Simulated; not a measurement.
# AlN: energies, forces and stress near the listed structure

How do energy, forces, pressure and gap of AlN change under further strains and shifts, swapped elements? Each case is one self-consistent run.

Method: DFT PBE, scalar-relativistic, plane waves, PAW.

1 further run of the same task is left out (set aside as unsound or not needed).

### 1 The system as given

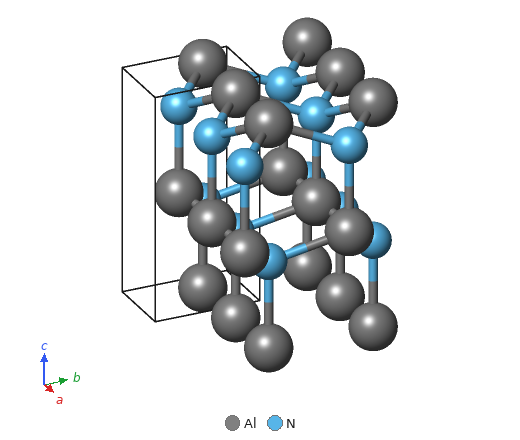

The starting structure, seen slightly off an axis (aluminium grey, nitrogen blue). 3×2×1 cells are drawn. Atoms on the faces are drawn again on the opposite ones.

Coordinates:

```xyz
4
Lattice="3.1110 0.0000 0.0000 -1.5555 2.6942 0.0000 0.0000 0.0000 4.9780" Properties=species:S:1:pos:R:3 pbc="T T T"
Al    0.0000    1.7961    0.0000
Al    1.5555    0.8981    2.4890
N     0.0000    1.7961    1.9165
N     1.5555    0.8981    4.4055
```

The structure comes from the Crystallography Open Database.

### 2 A change within the space group

Against the listed cell: strain xx, yy, zz, yz, xz, xy = -2.4, -2.4, +6.6, +0.0, +0.0, +0.0 %; atoms moved by 0.06 Å root mean square, at most 0.06 Å.

input.yaml reads:

```yaml
crystal:
  lattice:
    - [3.034875929, 0.0, 0.0]
    - [-1.5174379645, 2.6282796518, 0.0]
    - [0.0, 0.0, 5.30420834]
  atoms:
    - { symbol: Al, position: [0.3333333333, 0.6666666667, -0.0120530333] }
    - { symbol: Al, position: [0.6666666667, 0.3333333333, 0.4879469667] }
    - { symbol: "N", position: [0.3333333333, 0.6666666667, 0.3970530333] }
    - { symbol: "N", position: [0.6666666667, 0.3333333333, 0.8970530333] }
basis:
  ecutwfc: 420
kpoints:
  mp_grid: { grid: [9, 9, 6] }
hamiltonian:
  xc: pbe
scf:
  occupations: { method: gaussian, width: 0.02 }
output:
  forces: true
  stress: true
  eigenvalues: true
  write_density: true
  write_potential: true
  elf: true
  volumetric_format: npy
```

Launch:

```
dft run input.yaml --threads 1 --pin off --max-ram 1331MiB --backend cpu --events-out ev --progress --plain --runs-dir out
```

Standard output, cut to the lines that bear on the results:

```text
Warning: RAYON_NUM_THREADS=1 ignored (pool sized by the plan → 1); use --threads N
[...]
Pseudopotentials: kind: paw
Pseudopotential: Al, paw, valence charge 3, recommended cutoff 420 eV (normal), Al.paw
Pseudopotential: N, paw, valence charge 5, recommended cutoff 420 eV (normal), N.paw
Functional definition: PBE
[...]
Crystal: 4 atoms, lattice volume = 42.309 Å³
Basis set: ecut = 420 eV, 845 PW (Γ), exchange–correlation on 48×48×72 points (8 copies of the dense FFT grid, shifted against one another)
Bands: 12, of which v1, the nominal top of the filled ones, is band 8 counted from 1 (7 counted from 0)
Symmetry: 12 space group operations
Space group: P63mc (ITA 186), of the structure as read, at distance tolerance 3.5e-5 Å
k-points: 48 of 486 (time reversal used)
[...]
SCF iter   1: F=—  HF=-1847.935783 eV  |F-HF|=—  |Δ(HF+E_count)|=         —  Δρ=1.14e-3  dr2=4.12e-4  ethr=1.77e-3  ⟨swp⟩=6.2  Hψ=3982  notcnv=0
[...]
SCF iter   6: F=-1847.936197 eV  HF=-1847.936197 eV  |F-HF|=1.20e-10  |Δ(HF+E_count)|=  5.38e-10  Δρ=1.18e-6  dr2=2.85e-10  ethr=2.30e-11  ⟨swp⟩=4.1  Hψ=2803  notcnv=0
[...]
SCF converged after 6 iterations
Free energy (F): -1847.936197 eV
[...]
E sigma→0 (E₀):  -1847.936197 eV
Fermi energy:    8.909637 eV
[...]
--- Forces (eV/Å), atoms counted from 1 ---
  atom   1  Al    -0.00000000    -0.00000000     1.42138164
  atom   2  Al    -0.00000000     0.00000000     1.42138164
  atom   3  N     -0.00000000     0.00000000    -1.42137820
  atom   4  N      0.00000000    -0.00000000    -1.42137820
[...]
--- Stress (GPa, compression-positive) ---
       22.239346       0.000000       0.000000
        0.000000      22.239346      -0.000000
        0.000000       0.000000     -15.878039
  P = ⅓ Tr σ = 9.5336 GPa (95.336 kbar)
--- Band table (eV; the first three rows and the last of 48) ---
  k-point 0: bands = ["-8.1597", "-6.4847", "1.0930", "6.1928", "6.1928", "6.6134", "6.6134", "7.0266", "10.7926", "14.4405", "17.2539", "18.6350"]
[...]
```

Run time: 7.9 s. Hardware: 1 thread of an x86-64 CPU, shared host; peak memory 0.33 GiB.

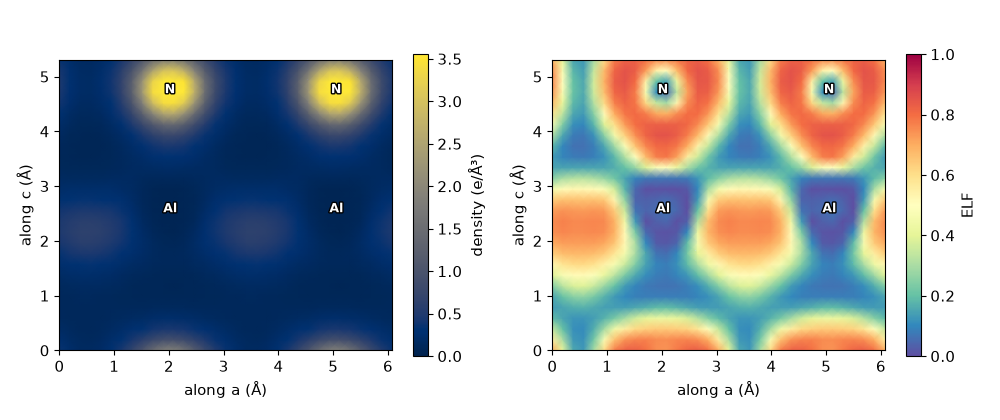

Density (left) and ELF (right) in a lattice plane of the grid's cell (edges 3.03 and 5.30 Å, at 0.333 of the third edge), which holds Al and N. Only atoms in the plane are labelled. Both are smooth fields of the valence electrons: close to the nuclei they are not physical.

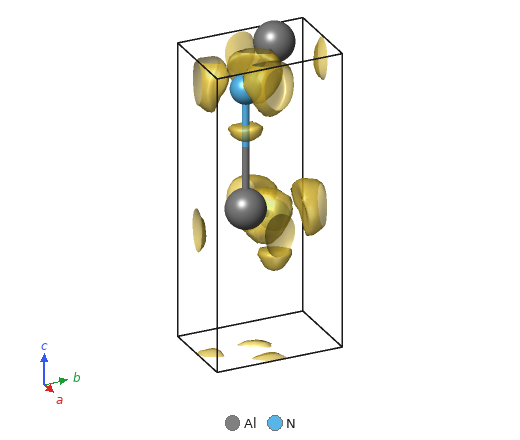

Surface of ELF = 0.83, drawn in one cell.

Outside the cores ELF peaks at 0.89 on the N–Al line, 0.7 Å from N.

### 3 Changed: n_extra_bands 16

Edit input.yaml of step 2 so:

```diff
@@ -18,9 +18,6 @@
   occupations: { method: gaussian, width: 0.02 }
+  n_extra_bands: 16
 output:
   forces: true
+  eigenvalues: true
   stress: true
-  eigenvalues: true
-  write_density: true
-  write_potential: true
-  elf: true
-  volumetric_format: npy
```

Launch:

```
dft run input.yaml --threads 1 --pin off --max-ram 1331MiB --backend cpu --events-out ev --progress --plain --runs-dir out
```

Standard output, cut to the lines that bear on the results:

```text
Warning: RAYON_NUM_THREADS=1 ignored (pool sized by the plan → 1); use --threads N
scf.n_extra_bands = 16 over 8 filled bands (N_el = 16.0): the run solves 24 bands
[...]
Pseudopotentials: kind: paw
Pseudopotential: Al, paw, valence charge 3, recommended cutoff 420 eV (normal), Al.paw
Pseudopotential: N, paw, valence charge 5, recommended cutoff 420 eV (normal), N.paw
Functional definition: PBE
[...]
Crystal: 4 atoms, lattice volume = 42.309 Å³
Basis set: ecut = 420 eV, 845 PW (Γ), exchange–correlation on 48×48×72 points (8 copies of the dense FFT grid, shifted against one another)
Bands: 24, of which v1, the nominal top of the filled ones, is band 8 counted from 1 (7 counted from 0)
Symmetry: 12 space group operations
Space group: P63mc (ITA 186), of the structure as read, at distance tolerance 3.5e-5 Å
k-points: 48 of 486 (time reversal used)
[...]
SCF iter   1: F=—  HF=-1847.935850 eV  |F-HF|=—  |Δ(HF+E_count)|=         —  Δρ=1.14e-3  dr2=4.09e-4  ethr=1.77e-3  ⟨swp⟩=5.9  Hψ=6018  notcnv=0  defer=44
[...]
SCF iter   6: F=-1847.936197 eV  HF=-1847.936197 eV  |F-HF|=3.27e-11  |Δ(HF+E_count)|=   1.02e-9  Δρ=7.01e-7  dr2=1.17e-10  ethr=1.85e-11  ⟨swp⟩=5.5  Hψ=5228  notcnv=0
[...]
SCF converged after 6 iterations
Free energy (F): -1847.936197 eV
[...]
E sigma→0 (E₀):  -1847.936197 eV
Fermi energy:    8.909631 eV
[...]
--- Forces (eV/Å), atoms counted from 1 ---
  atom   1  Al     0.00000000    -0.00000000     1.42137726
  atom   2  Al     0.00000000     0.00000000     1.42137726
  atom   3  N     -0.00000000     0.00000000    -1.42138065
  atom   4  N      0.00000000    -0.00000000    -1.42138065
[...]
--- Stress (GPa, compression-positive) ---
       22.239246       0.000000       0.000000
        0.000000      22.239246       0.000000
        0.000000       0.000000     -15.878075
  P = ⅓ Tr σ = 9.5335 GPa (95.335 kbar)
--- Band table (eV; the first three rows and the last of 48) ---
[... band rows left out ...]
[...]
```

It took 8.8 s on 1 thread of an x86-64 CPU, shared host; peak memory 0.35 GiB.

```
    run     ending  energy change  pressure (GPa)  gap (eV)  force (eV/Å)  cycles   time
 step 2  converged              0             9.5      3.77          1.42       6  7.9 s
variant  converged   0.0 meV/atom             9.5      3.77          1.42       6  8.8 s
```

Energy and cycle count are those of the reference, so the change (band count) left the result and the number of cycles as they were.

### 4 Substitution of an element, cell strained: Al → B, first probe

Against the listed cell: B takes all sites of Al, and lengths are scaled by 0.884 as a first guess of the size; strain xx, yy, zz, yz, xz, xy = +1.6, +1.6, +1.6, +0.0, +0.0, +0.0 %.

input.yaml reads:

```yaml
crystal:
  lattice:
    - [2.7939925879, 0.0, 0.0]
    - [-1.3969962939, 2.4196685591, 0.0]
    - [0.0, 0.0, 4.470744289]
  atoms:
    - { symbol: B, position: [0.3333333333, 0.6666666667, 0.0] }
    - { symbol: B, position: [0.6666666667, 0.3333333333, 0.5] }
    - { symbol: "N", position: [0.3333333333, 0.6666666667, 0.385] }
    - { symbol: "N", position: [0.6666666667, 0.3333333333, 0.885] }
basis:
  ecutwfc: 420
kpoints:
  mp_grid: { grid: [9, 9, 4] }
hamiltonian:
  xc: pbe
scf:
  occupations: { method: gaussian, width: 0.1 }
output:
  forces: true
  stress: true
  eigenvalues: true
```

Launch:

```
dft run input.yaml --threads 1 --pin off --max-ram 1331MiB --backend cpu --events-out ev --progress --plain --runs-dir out
```

Standard output, cut to the lines that bear on the results:

```text
Warning: RAYON_NUM_THREADS=1 ignored (pool sized by the plan → 1); use --threads N
[...]
Pseudopotentials: kind: paw
Pseudopotential: B, paw, valence charge 3, recommended cutoff 420 eV (normal), B.paw
Pseudopotential: N, paw, valence charge 5, recommended cutoff 420 eV (normal), N.paw
Functional definition: PBE
[...]
Crystal: 4 atoms, lattice volume = 30.225 Å³
Basis set: ecut = 420 eV, 603 PW (Γ), exchange–correlation on 40×40×60 points (8 copies of the dense FFT grid, shifted against one another)
Bands: 12, of which v1, the nominal top of the filled ones, is band 8 counted from 1 (7 counted from 0)
Symmetry: 12 space group operations
Space group: P63mc (ITA 186), of the structure as read, at distance tolerance 3.1e-5 Å
k-points: 36 of 324 (time reversal used)
[...]
SCF iter   1: F=—  HF=-1083.067008 eV  |F-HF|=—  |Δ(HF+E_count)|=         —  Δρ=3.12e-3  dr2=2.01e-3  ethr=1.77e-3  ⟨swp⟩=4.0  Hψ=2158  notcnv=0
[...]
SCF iter   6: F=-1083.066956 eV  HF=-1083.066956 eV  |F-HF|=1.96e-10  |Δ(HF+E_count)|=   2.94e-8  Δρ=1.00e-6  dr2=9.03e-11  ethr=6.99e-11  ⟨swp⟩=1.3  Hψ=1312  notcnv=0
[...]
SCF converged after 6 iterations
Free energy (F): -1083.066956 eV
[...]
E sigma→0 (E₀):  -1083.066956 eV
Fermi energy:    10.569132 eV
[...]
--- Forces (eV/Å), atoms counted from 1 ---
  atom   1  B     -0.00000000    -0.00000000     0.71281499
  atom   2  B      0.00000000     0.00000000     0.71281499
  atom   3  N      0.00000000     0.00000000    -0.71281807
  atom   4  N     -0.00000000    -0.00000000    -0.71281807
[...]
--- Stress (GPa, compression-positive) ---
      -63.091233      -0.000000      -0.000000
       -0.000000     -63.091233       0.000000
       -0.000000       0.000000     -41.427097
  P = ⅓ Tr σ = -55.8699 GPa (-558.699 kbar)
--- Band table (eV; the first three rows and the last of 36) ---
  k-point 0: bands = ["-10.1096", "-6.7929", "-0.8987", "5.7876", "5.7876", "7.5438", "7.5438", "7.9368", "13.8580", "14.4823", "14.9351", "14.9351"]
[...]
```

It took 5.5 s on 1 thread of an x86-64 CPU, shared host; peak memory 0.3 GiB.

### 5 One element swapped, cell strained: Al → B

Edit input.yaml of step 4 so:

```diff
@@ -13,3 +13,3 @@
 kpoints:
-  mp_grid: { grid: [9, 9, 4] }
+  mp_grid: { grid: [9, 9, 6] }
 hamiltonian:
@@ -17,3 +17,3 @@
 scf:
-  occupations: { method: gaussian, width: 0.1 }
+  occupations: { method: gaussian, width: 0.02 }
 output:
```

Launch:

```
dft run input.yaml --threads 1 --pin off --max-ram 1331MiB --backend cpu --events-out ev --progress --plain --runs-dir out
```

Standard output, cut to the lines that bear on the results:

```text
Warning: RAYON_NUM_THREADS=1 ignored (pool sized by the plan → 1); use --threads N
[...]
Pseudopotentials: kind: paw
Pseudopotential: B, paw, valence charge 3, recommended cutoff 420 eV (normal), B.paw
Pseudopotential: N, paw, valence charge 5, recommended cutoff 420 eV (normal), N.paw
Functional definition: PBE
[...]
Crystal: 4 atoms, lattice volume = 30.225 Å³
Basis set: ecut = 420 eV, 603 PW (Γ), exchange–correlation on 40×40×60 points (8 copies of the dense FFT grid, shifted against one another)
Bands: 12, of which v1, the nominal top of the filled ones, is band 8 counted from 1 (7 counted from 0)
Symmetry: 12 space group operations
Space group: P63mc (ITA 186), of the structure as read, at distance tolerance 3.1e-5 Å
k-points: 48 of 486 (time reversal used)
[...]
SCF iter   1: F=—  HF=-1083.066781 eV  |F-HF|=—  |Δ(HF+E_count)|=         —  Δρ=3.12e-3  dr2=1.99e-3  ethr=1.77e-3  ⟨swp⟩=4.6  Hψ=2970  notcnv=0
[...]
SCF iter   6: F=-1083.066778 eV  HF=-1083.066778 eV  |F-HF|=1.85e-10  |Δ(HF+E_count)|=   2.99e-8  Δρ=9.15e-7  dr2=7.51e-11  ethr=6.90e-11  ⟨swp⟩=1.4  Hψ=1744  notcnv=0
[...]
SCF converged after 6 iterations
Free energy (F): -1083.066778 eV
[...]
E sigma→0 (E₀):  -1083.066778 eV
Fermi energy:    10.570798 eV
[...]
--- Forces (eV/Å), atoms counted from 1 ---
  atom   1  B      0.00000000    -0.00000000     0.71311914
  atom   2  B      0.00000000     0.00000000     0.71311914
  atom   3  N      0.00000000     0.00000000    -0.71312236
  atom   4  N     -0.00000000    -0.00000000    -0.71312236
[...]
--- Stress (GPa, compression-positive) ---
      -63.095755      -0.000000      -0.000000
       -0.000000     -63.095755       0.000000
       -0.000000       0.000000     -41.423299
  P = ⅓ Tr σ = -55.8716 GPa (-558.716 kbar)
--- Band table (eV; the first three rows and the last of 48) ---
  k-point 0: bands = ["-10.1096", "-6.7929", "-0.8987", "5.7877", "5.7877", "7.5439", "7.5439", "7.9369", "13.8580", "14.4824", "14.9352", "14.9352"]
[...]
```

Wall time 5.6 s (1 thread of an x86-64 CPU, shared host); peak memory 0.31 GiB.

(Part 1 of 2 ends here.)
